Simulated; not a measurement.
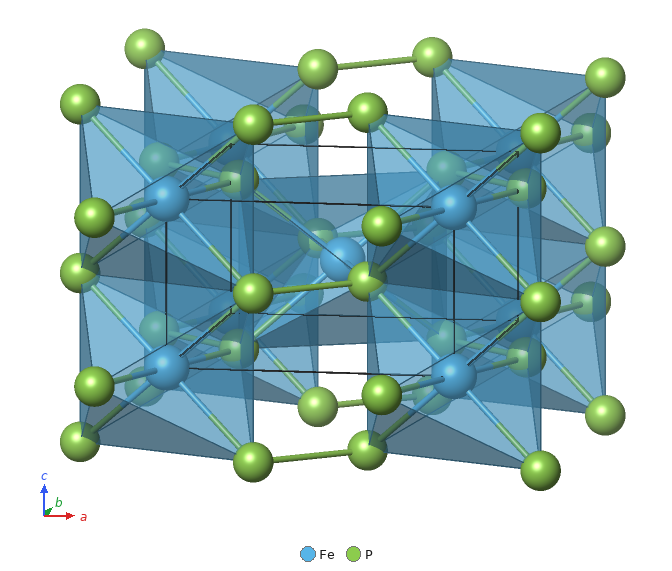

Crystal structure, polyhedral style, seen slightly off an axis. The parallelepiped is the conventional unit cell. A few atoms beyond the faces are included.

FeP₂, space group Pnnm (No. 58), a = 4.645 Å, b = 5.633 Å, c = 2.717 Å, α = 90.00°, β = 90.00°, γ = 90.00°. Provenance: a structure listed in the Materials Project. The cell was then strained or its atoms displaced on purpose. The program was used for an electronic-structure calculation on it.

This one geometry was computed with an electronic-structure code (DFT, plane waves, PAW) at three levels of theory: PBE, HSE06 and r2SCAN. It was relaxed with r2SCAN and then strained.

### Which level gives the highest pressure at this volume, and what does that say about its equilibrium volume?

Highest: PBE (16.9 GPa), which points to the largest equilibrium volume. Lowest, with the smallest volume: HSE06 (10.3 GPa). Levels within 0.5 GPa of each other can't be told apart.

### How does the band gap change with the level of theory?

PBE: a gap of 0.37 eV, indirect; r2SCAN: a gap of 0.61 eV, indirect; HSE06: a gap of 1.32 eV, indirect.

### Collect the results in a table.

| level | cutoff (eV) | k-mesh of the run's cell | gap (eV) | pressure (GPa) |
| --- | --- | --- | --- | --- |
| PBE | 420 | 6×4×10 | 0.37 | 16.9 |
| HSE06 | 420 | 4×4×6 | 1.32 | 10.3 |
| r2SCAN | 500 | 6×4×10 | 0.61 | 14.8 |

Gaps are taken on the k-mesh, the band path or extra points of each run.

Wall-clock times with 6 atoms in the input: PBE single point, 3.1 s; r2SCAN single point, 7.4 s; HSE06 single point, 99 s. They ran on 4 threads of Arm Neoverse V2. Launch command: `dft run input.yaml --threads 4 --pin off --max-ram 4608MiB --backend cpu --events-out ev --progress --plain --runs-dir out`. This isn't a like-for-like benchmark. The hosts were shared, and the program was a development build.
